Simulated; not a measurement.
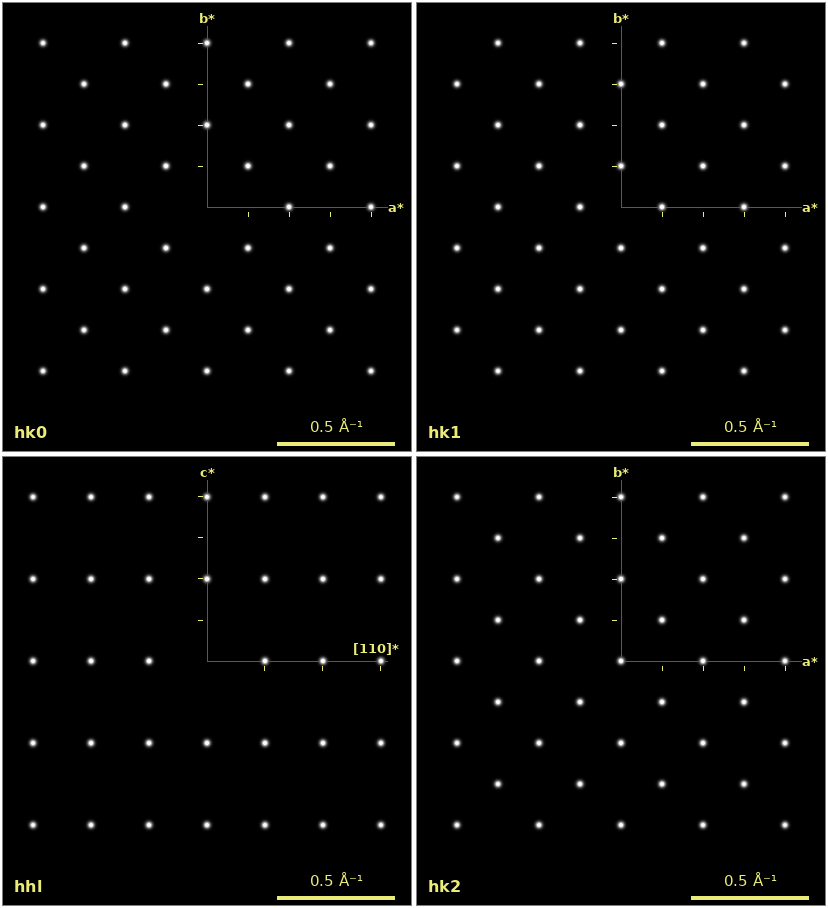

Four undistorted layers of reciprocal space, calculated for a single crystal (neutrons, kinematic |F|², B = 0.5 Å²). Tick marks count the reciprocal lattice steps of the conventional cell along each axis.

Read the reciprocal cell and give the direct cell.

a* = 0.176, b* = 0.176, c* = 0.176 Å⁻¹; the cell is cubic with a = 5.67 Å.

List the systematic absences.

Reflections are present only under these conditions. hkl: h + k + l = 2n; hk0: h + k = 2n; hhl: l = 2n; h00: h = 2n. The lattice is body-centred (I).

Which space groups fit?

The intensities have Laue symmetry m-3m (the hk0 layer shows 4mm, hk1 shows 4mm). With these conditions the candidates are I432 (No. 211), I-43m (No. 217), Im-3m (No. 229). Diffraction geometry alone does not choose among them; the structure has Im-3m. The compound is Rb. Structure: the end point of a relaxation with the program, DFT PBE, scalar-relativistic, plane waves, PAW.

Time and hardware: the PBE cell relaxation behind this needed 10 s (wall time) on one thread (processor not recorded). The program was a development build.
